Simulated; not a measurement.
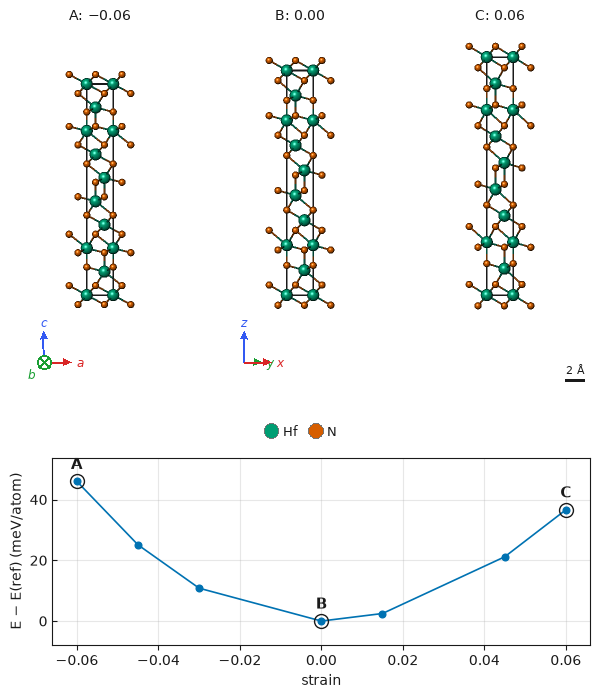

Crystalline Hf3N4 (R-3m): the cell is strained along z alone, with the atoms kept at their fractional coordinates. x, y and z are the Cartesian axes of the input. The lettered frames are marked on the plot. Style: ball-and-stick. Shown: the conventional cell (3 times the calculation's cell), along the b axis. Lengths and directions refer to the drawn axes.

Theory: DFT PBEsol, scalar-relativistic, plane waves, PAW. Settings: plane-wave cutoff 420 eV; k-point mesh 12 × 12 × 12; occupations gaussian; smearing width 0.05 eV; no spin polarisation. Energies (free energies at the smearing named) are counted from the relaxed crystal.

**Read off the main features of the energy profile.**

Of the computed points the lowest is at the strain 0.00, 0.0 meV/atom. At the ends of the scan the energy is 46.0 meV/atom (−0.06) and 36.6 meV/atom (0.06). The distortion keeps the space group R-3m. At the strain −0.06 the cell of the drawing goes c 24.947 → 23.450 Å.

Time and hardware: 7 of the runs behind this (PBEsol single point; inputs of 7 atoms) needed 36 to 70 s of wall time each (median 52 s), on 2 threads of Arm Neoverse V2 or Intel Xeon at 2.5 GHz (Skylake/Cascade Lake). The hosts were shared, so the times are rough. The program was a development build.
